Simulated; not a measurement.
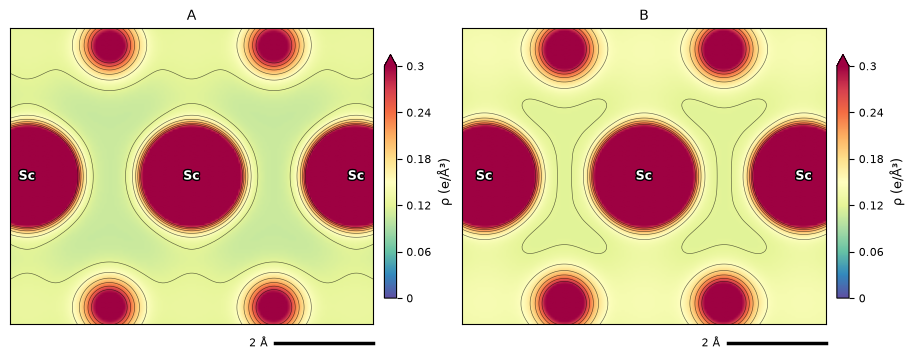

Sc. The valence electron density of two cells that differ in size, on the (100) plane of each (indices in the axes of the calculation cell), at one length scale and on one colour scale: A has 26.1 Å³ an atom and B 23.9.

Space group P6₃/mmc.

Level of theory: DFT PBE, scalar-relativistic, plane waves, PAW.

Core electrons are frozen (PAW), and the valence fields are smoothed inside the atomic spheres.

The larger cell:

```
CELL_PARAMETERS angstrom
3.35843 0.00000 0.00000
-1.67921 2.90849 0.00000
0.00000 0.00000 5.34702
ATOMIC_POSITIONS crystal
Sc 0.33333 0.66667 0.25000
Sc 0.66667 0.33333 0.75000
```

The smaller cell: a = 3.259 Å, b = 3.259 Å, c = 5.189 Å, α = 90.00°, β = 90.00°, γ = 120.00°.

What changes from the larger cell to the smaller?

Answer. From the larger cell to the smaller, one Sc–Sc contact goes from 3.36 to 3.26 Å, and the density at its midpoint from 0.11 to 0.12 e/Å³; the pressure goes from −2.8 to 1.9 GPa.

Run times: of two timed runs behind this (PBE single point; inputs of 2 atoms), the shorter needed 9.2 s of wall time and the longer 9.5 s, on one thread of Arm Neoverse V1. The hosts were shared with other jobs. The program was a development build.
